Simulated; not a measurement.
# CrAgS2: which order of the moments lies lowest, part 2 of 2

Aim: on the measured cell of CrAgS2, held fixed, start PBE from several patterns of moments and compare where they end.

PBE, plane waves, PAW, collinear spin, no spin-orbit coupling. The steps go on from the part before.

## 3. Start: signs +−

The COD entry's cell or inner coordinates are ideal or old and differ from later refinements, so a difference from it is no clean test against experiment.

input.yaml

```yaml
crystal:
  lattice:
    - [3.4974, 2.01922483, 13.654]
    - [-1.7487, 1.00961242, 6.827]
    - [0.0, -2.01922483, 6.827]
  atoms:
    - { symbol: Cr, position: [0.0, 0.0, 0.0], spin: 3.0 }
    - { symbol: Ag, position: [0.078, 0.156, 0.156] }
    - { symbol: S, position: [0.13565, 0.2713, 0.2713] }
    - { symbol: S, position: [0.36705, 0.7341, 0.7341] }
    - { symbol: Cr, position: [0.5, 0.0, 0.0], spin: -3.0 }
    - { symbol: Ag, position: [0.578, 0.156, 0.156] }
    - { symbol: S, position: [0.63565, 0.2713, 0.2713] }
    - { symbol: S, position: [0.86705, 0.7341, 0.7341] }
  symmetry: { tolerance: 0.0003 }
hamiltonian:
  xc: pbe
  pseudopotentials: { kind: paw }
basis:
  ecutwfc: 420
magnetization:
  spin_polarized: true
scf:
  occupations: { method: fermi_dirac, width: 0.05 }
kpoints:
  mp_grid: { grid: [4, 7, 7], shift: [0, 0, 0] }
output:
  forces: true
  stress: true
  eigenvalues: true
```

On the command line:

```console
$ dft run input.yaml --threads 2 --pin off --max-ram 5120MiB --backend cpu --events-out ev --progress --plain --runs-dir out
```

Output:

```text
Engine: dft, x86_64-unknown-linux-gnu
Pseudopotentials: kind: paw
Pseudopotential: Cr, paw, valence charge 14, recommended cutoff 420 eV (normal), Cr.paw
Pseudopotential: Ag, paw, valence charge 19, recommended cutoff 420 eV (normal), Ag.paw
Pseudopotential: S, paw, valence charge 6, recommended cutoff 420 eV (normal), S.paw
Functional definition: PBE
  parameter kappa = 0.804
  parameter beta = 0.06672455060314922
  exchange = pbe_x(kappa = kappa, mu = beta*pi^2/3)
  correlation = pbe_c(beta = beta)
Crystal: 8 atoms, lattice volume = 144.638 Å³
Basis set: ecut = 420 eV, 2823 PW (Γ), exchange–correlation on 192×96×96 points (8 copies of the dense FFT grid, shifted against one another)
Bands: 58, of which v1, the nominal top of the filled ones, is band 45 counted from 1 (44 counted from 0)
Symmetry: 2 space group operations
Space group: Cm (ITA 8), of the structure as read, at distance tolerance 1.6e-3 Å
Magnetic group: BNS 8.35 (UNI 42), of the structure as read, at distance tolerance 1.6e-3 Å
k-points: 60 of 196 (time reversal used)
Non-local potential: Cr, projectors of the file, l = 0: 3, l = 1: 2, l = 2: 3, l = 3: 1
Non-local potential: Ag, projectors of the file, l = 0: 3, l = 1: 2, l = 2: 2, l = 3: 1
Non-local potential: S, projectors of the file, l = 0: 2, l = 1: 2, l = 2: 2
PAW form: soft (Blöchl's): semilocal exchange-correlation on the pseudo side does not see the compensation charge
PAW one-centre angular grid: Cr, 590 points (default); XC on 64 Gauss nodes
PAW one-centre angular grid: Ag, 590 points (default); XC on 64 Gauss nodes
PAW one-centre angular grid: S, 110 points (default); XC on 64 Gauss nodes
Initial density: superposition of atomic densities (chi_scale 0.1, normalization cell, long waves kept (reshape's long-wave potential 0.20 eV rms))
Starting moments: Σ|m| = 6 μB on 2 of 8 sites
Starting magnetic order: antiferromagnet; a translation exchanges its spin sublattices: spin-degenerate at every k-point
Initial wavefunctions: pseudopotential atomic-orbital guess
Functional: x = pbe(κ = 0.804, μ = 0.2195149727645171), c = pbe(β = 0.06672455060314922)
SCF iter   1: F=—  HF=-25551.657711 eV  |F-HF|=—  |Δ(HF+E_count)|=         —  Δρ=3.60e-2 (↑3.60e-2 ↓3.60e-2)  dr2=1.87e1  dr2_m=4.53e-1  M=0.000 μB ∫|m|=6.248 μB  β_m=0.30  ethr=3.10e-3  ⟨swp⟩=5.9  Hψ=13032  notcnv=0  defer=21
Mixer restart at iter 1: flushing history
preconditioner: auto → Resta (q_TF=auto, 2.521 Å⁻¹)  ε∞=10.5  [insulator: Δε(μ)=0.360 eV  Ē_g=7.616 eV  σ=0.050 eV  W_gap=0.94  n_scr=40 (ndim 8)  ℏωp=23.5 eV  f_vac=0.000  D(μ)=0.18/eV (n_scr^D=0)  ε∞_Penn≈10.5]
spin=Collinear: Resta preconditioning applied to the charge; magnetization (m = ρ↑ − ρ↓) channel mixes plain (no charge-response kernel on spin).
SCF iter   2: F=—  HF=-25549.687966 eV  |F-HF|=—  |Δ(HF+E_count)|=    1.97e0  Δρ=1.99e-2 (↑1.99e-2 ↓1.99e-2)  dr2=5.12e0  dr2_m=2.18e-1  M=0.000 μB ∫|m|=6.209 μB  β_m=0.42  ethr=3.10e-3  ⟨swp⟩=2.9  Hψ=5490  notcnv=0  defer=216
SCF iter   3: F=—  HF=-25548.843697 eV  |F-HF|=—  |Δ(HF+E_count)|=   8.44e-1  Δρ=9.92e-3 (↑9.92e-3 ↓9.92e-3)  dr2=1.13e0  dr2_m=6.04e-2  M=0.000 μB ∫|m|=6.273 μB  β_m=0.51  ethr=3.10e-3  ⟨swp⟩=2.4  Hψ=4793  notcnv=0  defer=222
SCF iter   4: F=—  HF=-25548.666705 eV  |F-HF|=—  |Δ(HF+E_count)|=   1.77e-1  Δρ=2.69e-3 (↑2.69e-3 ↓2.69e-3)  dr2=5.24e-2  dr2_m=3.44e-4  M=0.000 μB ∫|m|=6.268 μB  β_m=0.58  ethr=1.26e-3  ⟨swp⟩=2.8  Hψ=4902  notcnv=0  defer=221
SCF iter   5: F=—  HF=-25548.672676 eV  |F-HF|=—  |Δ(HF+E_count)|=   5.97e-3  Δρ=1.32e-3 (↑1.32e-3 ↓1.32e-3)  dr2=1.22e-2  dr2_m=1.81e-4  M=0.000 μB ∫|m|=6.278 μB  β_m=0.69  ethr=5.83e-5  ⟨swp⟩=2.8  Hψ=6133  notcnv=0  defer=221
SCF iter   6: F=—  HF=-25548.671359 eV  |F-HF|=—  |Δ(HF+E_count)|=   1.32e-3  Δρ=4.83e-4 (↑4.83e-4 ↓4.83e-4)  dr2=1.29e-3  dr2_m=4.11e-5  M=0.000 μB ∫|m|=6.276 μB  β_m=0.84  ethr=1.36e-5  ⟨swp⟩=2.0  Hψ=5393  notcnv=0  defer=221
SCF iter   7: F=—  HF=-25548.672181 eV  |F-HF|=—  |Δ(HF+E_count)|=   8.22e-4  Δρ=1.90e-4 (↑1.90e-4 ↓1.90e-4)  dr2=3.95e-4  dr2_m=1.36e-6  M=0.000 μB ∫|m|=6.276 μB  β_m=0.91  ethr=1.43e-6  ⟨swp⟩=2.0  Hψ=4976  notcnv=0  defer=221
SCF iter   8: F=—  HF=-25548.672207 eV  |F-HF|=—  |Δ(HF+E_count)|=   2.59e-5  Δρ=1.13e-4 (↑1.13e-4 ↓1.13e-4)  dr2=5.86e-5  dr2_m=3.56e-6  M=0.000 μB ∫|m|=6.273 μB  β_m=0.95  ethr=4.39e-7  ⟨swp⟩=2.5  Hψ=5374  notcnv=0  defer=221
SCF iter   9: F=—  HF=-25548.672111 eV  |F-HF|=—  |Δ(HF+E_count)|=   9.64e-5  Δρ=2.03e-5 (↑2.03e-5 ↓2.03e-5)  dr2=1.90e-6  dr2_m=1.14e-7  M=0.000 μB ∫|m|=6.274 μB  β_m=0.98  ethr=6.51e-8  ⟨swp⟩=2.0  Hψ=4976  notcnv=0  defer=221
SCF iter  10: F=—  HF=-25548.672111 eV  |F-HF|=—  |Δ(HF+E_count)|=   5.78e-7  Δρ=7.37e-6 (↑7.37e-6 ↓7.37e-6)  dr2=3.96e-7  dr2_m=4.37e-9  M=0.000 μB ∫|m|=6.274 μB  β_m=0.99  ethr=2.11e-9  ⟨swp⟩=2.0  Hψ=5090  notcnv=0  defer=221
SCF iter  11: F=—  HF=-25548.672111 eV  |F-HF|=—  |Δ(HF+E_count)|=   7.88e-8  Δρ=2.04e-6 (↑2.04e-6 ↓2.04e-6)  dr2=2.64e-8  dr2_m=2.52e-10  M=0.000 μB ∫|m|=6.274 μB  β_m=0.99  ethr=4.40e-10  ⟨swp⟩=2.4  Hψ=4883  notcnv=0  defer=221
SCF iter  12: F=-25548.672111 eV  HF=-25548.672111 eV  |F-HF|=8.67e-9  |Δ(HF+E_count)|=   1.32e-8  Δρ=1.25e-6 (↑1.25e-6 ↓1.25e-6)  dr2=1.17e-8  dr2_m=7.72e-11  M=0.000 μB ∫|m|=6.274 μB  ethr=2.93e-11  ⟨swp⟩=10.0  Hψ=13880  notcnv=0
SCF 1 converged in 12 iterations: F = -25548.672111 eV  dr2 = 1.17e-8
SCF converged after 12 iterations
Magnetization: 0.0000 μB (45.0000 up, 45.0000 down)
Absolute magnetization: 6.2777 μB (∫|ρ↑−ρ↓|, with the PAW one-centre terms)
Spin contamination: 2.9892 ħ² per cell (⟨S²⟩ above its minimum at these occupations)
Per-site moments (μB) at R_I (Å): [(2.5584599900239047, 0.984091447824631), (0.0038245402113663628, 0.97410196125), (-0.019170677086513856, 0.97410196125), (0.010718364174236066, 1.0091264235649797), (-2.5584599900239047, 0.984091447824631), (-0.003824540211366302, 0.97410196125), (0.01917067708651382, 0.97410196125), (-0.010718364174236238, 1.0091264235649793)]
Free energy (F): -25548.672111 eV
Harris-Foulkes:  -25548.672111 eV  (|F-HF|=8.67e-9)
Internal energy: -25548.672100 eV  (E = F + TS)
E sigma→0 (E₀):  -25548.672106 eV
Entropy (-TS):   -0.000011 eV (-0.001 meV/atom)
Fermi energy:    10.620272 eV
--- Per-component energies (eV) ---
  E_band       = -1159.028662
  E_kinetic    = 2166.849796
  E_local      = -10046.740832  (includes V_loc(G=0)·N_el)
  E_nonlocal   = 439.455329
  E_hartree    = 4391.597980
  E_xc         = -1034.806986
  E_vxc        = -1172.133650  (∫ρ·V_xc dr)
  E_paw        = -12601.752653  (= ΣΔE_a)
  E_vpaw       = -1329.666824  (= ΣTr[D̂ρ^β])
  E_aug_tail   = 0.001385  (compensation charges beyond the density's cutoff)
  E_ewald      = -8863.276119
  E_smearing   = -0.000011  (= −TS)
  E_closure    = -0.000000  (closes the sum)
  Σ components = -25548.672111   (vs F -25548.672111, Δ=0.00e0)
--- Forces (eV/Å), atoms counted from 1 ---
  atom   1  Cr     0.03155220     0.01821667     0.20805093
  atom   2  Ag    -0.00780200    -0.00450449    -0.37910998
  atom   3  S     -0.05216257    -0.03011607     0.36134071
  atom   4  S      0.02841251     0.01640397    -0.19028298
  atom   5  Cr     0.03155220     0.01821667     0.20805093
  atom   6  Ag    -0.00780200    -0.00450449    -0.37910998
  atom   7  S     -0.05216257    -0.03011607     0.36134071
  atom   8  S      0.02841251     0.01640397    -0.19028298
  max |Σ_I F_I| component: 2.62e-6 eV/Å
--- Stress (GPa, compression-positive) ---
       -0.289131      -0.589032       0.275377
       -0.589032       0.391025       0.158989
        0.275377       0.158989       1.672116
  P = ⅓ Tr σ = 0.5913 GPa (5.913 kbar)
--- Band table (eV; the first three rows and the last of 120) ---
  k-point 0 ↑: bands = ["-80.9856", "-80.9828", "-62.4224", "-59.5871", "-44.5466", "-44.5412", "-44.4687", "-44.4581", "-44.4580", "-44.4549", "-33.8088", "-33.7599", "-33.7517", "-31.0226", "-30.9721", "-30.9634", "-3.8500", "-2.4633", "-2.3170", "-2.2520", "3.9868", "4.2399", "5.0970", "5.2960", "5.6017", "6.0319", "6.0864", "6.2478", "6.2511", "6.5720", "6.5723", "6.7327", "7.0325", "7.1530", "7.1660", "7.3995", "7.7054", "8.4221", "8.7994", "8.8964", "9.0238", "9.3082", "9.3262", "10.0747", "10.0777", "11.3013", "11.5963", "11.7601", "12.2827", "12.7526", "12.8267", "13.2744", "13.3260", "14.3156", "15.5196", "16.0432", "16.3220", "16.6773"]
[... 3 lines left out ...]
```

Wall time 29 s (2 threads of Intel Xeon 6975P-C (Granite Rapids), shared host); peak memory 0.99 GiB.

## 4. Start: no spin

Changes to input.yaml since step 3:

```diff
@@ -6,3 +6,3 @@
   atoms:
-    - { symbol: Cr, position: [0.0, 0.0, 0.0], spin: 3.0 }
+    - { symbol: Cr, position: [0.0, 0.0, 0.0] }
     - { symbol: Ag, position: [0.078, 0.156, 0.156] }
@@ -10,3 +10,3 @@
     - { symbol: S, position: [0.36705, 0.7341, 0.7341] }
-    - { symbol: Cr, position: [0.5, 0.0, 0.0], spin: -3.0 }
+    - { symbol: Cr, position: [0.5, 0.0, 0.0] }
     - { symbol: Ag, position: [0.578, 0.156, 0.156] }
@@ -21,3 +21,3 @@
 magnetization:
-  spin_polarized: true
+  spin_polarized: false
 scf:
@@ -30 +30,5 @@
   eigenvalues: true
+  write_density: true
+  write_potential: true
+  elf: true
+  volumetric_format: npy
```

On the command line:

```console
$ dft run input.yaml --threads 2 --pin off --max-ram 5120MiB --backend cpu --events-out ev --progress --plain --runs-dir out
```

Output:

```text
basis.fft_grid_basis auto: the FFT boxes are laid along the combinations [[1, -2, 0], [0, 1, 0], [0, -1, 1]] of the cell's own vectors, 6.995, 7.119 and 3.497 Å long. The dense box has 48×48×24 points. Along the cell's own vectors, as sized, it would have 96×48×48, 4.00 times as many. Of the 4 symmetry operations that the crystal satisfies within crystal.symmetry.tolerance (time reversal apart; of a slab, those that keep its plane) the dense box along the cell's own vectors carries 4, and the one as laid loses 2 of those. basis.fft_grid_basis: typed keeps the cell's own vectors: state it where this run's energies or levels are differenced outside the engine with another run's, or held beside a run that keeps those vectors. Those combinations have planes normal to reciprocal vector 3, as the cell's own vectors have. Each planar average written beside output.write_density, output.write_potential has a row for each plane of the box: 24. The volumetric files lie along those combinations, not along the cell's own vectors: a cube or XSF file states them, and fields.json those of NumPy files.
[... 10 set-up lines as earlier in the session ...]
Crystal: 8 atoms, lattice volume = 144.638 Å³
Basis set: ecut = 420 eV, 2823 PW (Γ), FFT grids on a1−2a2, a2, −a2+a3, exchange–correlation on 96×96×48 points (8 copies of the dense FFT grid, shifted against one another)
Bands: 54, of which v1, the nominal top of the filled ones, is band 45 counted from 1 (44 counted from 0)
[... 2 set-up lines as earlier in the session ...]
k-points: 60 of 196 (time reversal used)
[... 7 set-up lines as earlier in the session ...]
Initial density: superposition of atomic densities (neutral atoms: chi_scale 0, normalization atom), corrected by the library's trained network
[... 2 set-up lines as earlier in the session ...]
SCF iter   1: F=—  HF=-25546.386391 eV  |F-HF|=—  |Δ(HF+E_count)|=         —  Δρ=4.13e-3  dr2=3.11e-2  ethr=1.77e-3  ⟨swp⟩=6.3  Hψ=11739  notcnv=0  defer=5
preconditioner: auto → Kerker (q_TF=auto, 2.521 Å⁻¹)  [metal: Δε(μ)=0.001 eV  Ē_g=6.464 eV  σ=0.050 eV  W_gap=0.00  n_scr=40 (ndim 8)  ℏωp=23.5 eV  f_vac=0.010  D(μ)=15.80/eV (n_scr^D=204)]
SCF iter   2: F=—  HF=-25546.386399 eV  |F-HF|=—  |Δ(HF+E_count)|=   7.78e-6  Δρ=1.91e-3  dr2=7.93e-3  ethr=3.45e-5  ⟨swp⟩=2.0  Hψ=4464  notcnv=0  defer=11
SCF iter   3: F=—  HF=-25546.386585 eV  |F-HF|=—  |Δ(HF+E_count)|=   1.86e-4  Δρ=3.78e-4  dr2=8.35e-4  ethr=8.81e-6  ⟨swp⟩=1.4  Hψ=3229  notcnv=0  defer=11
SCF iter   4: F=—  HF=-25546.386514 eV  |F-HF|=—  |Δ(HF+E_count)|=   7.04e-5  Δρ=3.19e-4  dr2=2.60e-4  ethr=9.28e-7  ⟨swp⟩=1.6  Hψ=3266  notcnv=0  defer=11
SCF iter   5: F=—  HF=-25546.386470 eV  |F-HF|=—  |Δ(HF+E_count)|=   4.37e-5  Δρ=1.98e-4  dr2=7.59e-5  ethr=2.89e-7  ⟨swp⟩=1.6  Hψ=3254  notcnv=0  defer=11
SCF iter   6: F=—  HF=-25546.386584 eV  |F-HF|=—  |Δ(HF+E_count)|=   1.14e-4  Δρ=5.30e-5  dr2=7.07e-6  ethr=8.44e-8  ⟨swp⟩=2.6  Hψ=4433  notcnv=0  defer=11
SCF iter   7: F=—  HF=-25546.386586 eV  |F-HF|=—  |Δ(HF+E_count)|=   2.03e-6  Δρ=3.45e-5  dr2=1.49e-6  ethr=7.86e-9  ⟨swp⟩=2.1  Hψ=4513  notcnv=0  defer=11
SCF iter   8: F=—  HF=-25546.386586 eV  |F-HF|=—  |Δ(HF+E_count)|=   3.58e-7  Δρ=2.18e-5  dr2=3.45e-7  ethr=1.65e-9  ⟨swp⟩=2.1  Hψ=4641  notcnv=0  defer=11
SCF iter   9: F=-25546.386586 eV  HF=-25546.386586 eV  |F-HF|=2.09e-8  |Δ(HF+E_count)|=   7.05e-9  Δρ=6.36e-6  dr2=5.18e-8  ethr=1.11e-10  ⟨swp⟩=9.8  Hψ=19482  notcnv=0
SCF 1 converged in 9 iterations: F = -25546.386586 eV  dr2 = 5.18e-8
SCF converged after 9 iterations
Free energy (F): -25546.386586 eV
Harris-Foulkes:  -25546.386586 eV  (|F-HF|=2.09e-8)
Internal energy: -25546.261002 eV  (E = F + TS)
E sigma→0 (E₀):  -25546.323794 eV
Entropy (-TS):   -0.125584 eV (-15.698 meV/atom)
Fermi energy:    10.622846 eV
--- Per-component energies (eV) ---
  E_band       = -1164.845651
  E_kinetic    = 2162.521347
  E_local      = -10032.126493  (includes V_loc(G=0)·N_el)
  E_nonlocal   = 434.756249
  E_hartree    = 4381.662334
  E_xc         = -1032.780489
  E_vxc        = -1169.635325  (∫ρ·V_xc dr)
  E_paw        = -12597.019212  (= ΣΔE_a)
  E_vpaw       = -1323.677915  (= ΣTr[D̂ρ^β])
  E_aug_tail   = 0.001381  (compensation charges beyond the density's cutoff)
  E_ewald      = -8863.276119
  E_smearing   = -0.125584  (= −TS)
  E_closure    = -0.000000  (closes the sum)
  Σ components = -25546.386586   (vs F -25546.386586, Δ=0.00e0)
--- Forces (eV/Å), atoms counted from 1 ---
  atom   1  Cr    -0.00229729    -0.00132634     0.34735451
  atom   2  Ag     0.00169183     0.00097678    -0.43390230
  atom   3  S      0.00226927     0.00131016     0.62019025
  atom   4  S     -0.00166251    -0.00095985    -0.53360222
  atom   5  Cr    -0.00229729    -0.00132634     0.34735451
  atom   6  Ag     0.00169183     0.00097678    -0.43390230
  atom   7  S      0.00226927     0.00131016     0.62019025
  atom   8  S     -0.00166251    -0.00095985    -0.53360222
  max |Σ_I F_I| component: 8.05e-5 eV/Å
--- Stress (GPa, compression-positive) ---
       -6.936997      -0.000677      -0.006849
       -0.000677      -6.936215      -0.003954
       -0.006849      -0.003954      -1.157782
  P = ⅓ Tr σ = -5.0103 GPa (-50.103 kbar)
--- Band table (eV; the first three rows and the last of 60) ---
  k-point 0: bands = ["-81.0661", "-81.0656", "-61.3738", "-61.3718", "-44.6301", "-44.6290", "-44.5419", "-44.5340", "-44.5313", "-44.5312", "-32.7804", "-32.7577", "-32.7512", "-32.7506", "-32.6591", "-32.6544", "-3.9290", "-2.5568", "-2.4082", "-2.3533", "3.9355", "4.1935", "5.0422", "5.2236", "5.5354", "5.9654", "6.0324", "6.1857", "6.1858", "6.5078", "6.5078", "6.6806", "7.0356", "7.1412", "7.1418", "7.2677", "7.6265", "8.3664", "8.7317", "8.8246", "9.8624", "9.9946", "9.9946", "9.9969", "9.9978", "10.1071", "10.6037", "10.8401", "12.2562", "12.4090", "12.4961", "12.7810", "12.7819", "14.2618"]
[... 3 lines left out ...]
```

Run time: 15 s. Hardware: 2 threads of Intel Xeon 6975P-C (Granite Rapids), shared host; peak memory 0.69 GiB.

## 5. The orders side by side

What follows sums up all 2 parts.

Signs and moments follow the atoms Cr1, Cr5; moments are those inside the atoms' spheres.

| start | moments at the end (μB) | net moment (μB/cell) | above the lowest (meV/atom) | gap on the mesh (eV) | pressure (GPa) |
| --- | --- | --- | --- | --- | --- |
| parallel | +2.66, +2.66 | 6.00 | 1.0 | 0.74 | 1.1 |
| signs +− | +2.56, -2.56 | 0.00 | 0.0 | 0.89 | 0.6 |
| no spin | none | 0.00 | 293.5 | 0.00 | -5.0 |

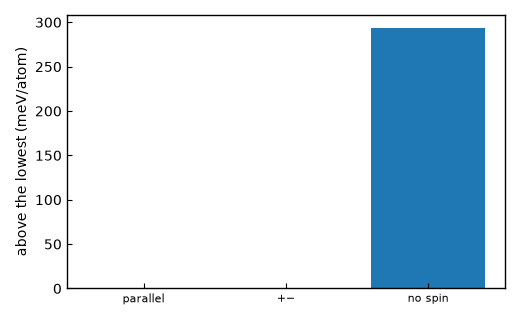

Energy of each end state above the lowest.

**Reading.** The lowest end, reached from «signs +−», has moments +2.56, -2.56 μB; the next state with moments, from «parallel», lies 1.0 meV/atom higher, too little to settle the order. Letting moments form gains 294 meV/atom against the run without spin. A gap opens in «parallel», «signs +−» alone. Only collinear patterns that fit this cell were tried.
